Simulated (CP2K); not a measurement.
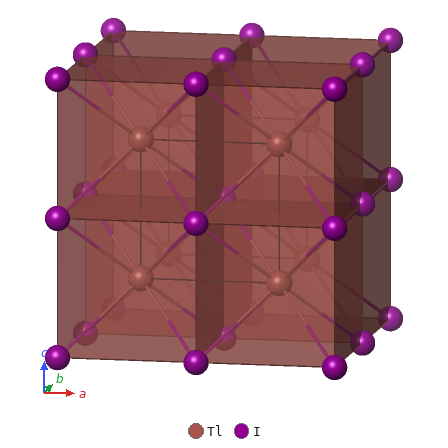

System: TlI, space group Pm-3m (No. 221). The picture shows the conventional cell.

Starting cell:
```xyz
2
Lattice="4.1980 0.0000 0.0000 0.0000 4.1980 0.0000 0.0000 0.0000 4.1980" Properties=species:S:1:pos:R:3 pbc="T T T"
Tl    0.0000    0.0000    0.0000
I     2.0990    2.0990    2.0990
```

Computed with CP2K 2026.2: DFT in Gaussian orbitals with a plane-wave density, no spin polarisation; energies at scaled volumes of the given cell, shape and fractions fixed, counted from the fit's minimum, third-order Birch-Murnaghan fit. Level: PBEsol.

```tsv
setting	value
k mesh	6×6×6
occupations	Fermi–Dirac
smearing width	0.1 eV
potentials	GTH PBE with UZH DZVP basis
density cutoff	6123 eV
program settings	ngrids 5, basis sets Tl DZVP-MOLOPT-PBE-GTH-q13, basis sets I DZVP-MOLOPT-PBE-GTH-q7, cutoff ry 450 Ry, rel cutoff ry 60 Ry
```

What does the calculation give for the energy and pressure against volume? The volume takes the values 34.77, 35.51, 36.25, 36.99, 37.73, 38.47, 39.21 Å³/atom.

A third-order Birch–Murnaghan fit gives V0 = 35.99 Å³/atom, B0 = 23.5 GPa and B′ = 5.2. The energy is 3.25 meV/atom at volume 34.77 Å³/atom and 17.72 meV/atom at 39.21 Å³/atom; the lowest computed point is at volume 36.25 Å³/atom (0.13 meV/atom), in a single well. The pressure falls from 0.88 GPa at volume 34.77 Å³/atom to −1.62 GPa at 39.21 Å³/atom, and changes sign near 36.00 Å³/atom.

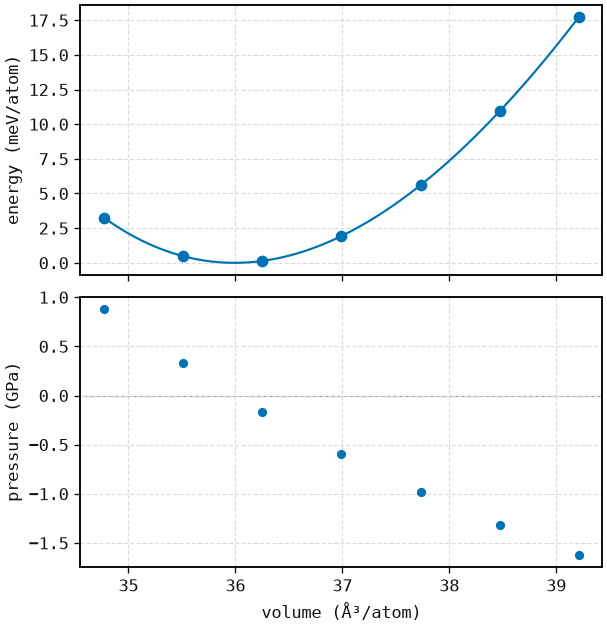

Caveats: spin-orbit coupling left out, heavy elements.

Timing: the PBEsol equation of state behind this (2 atoms in its input) took 93 s of wall time on 2 threads of Arm Neoverse V2. The host was shared, so the time is rough.
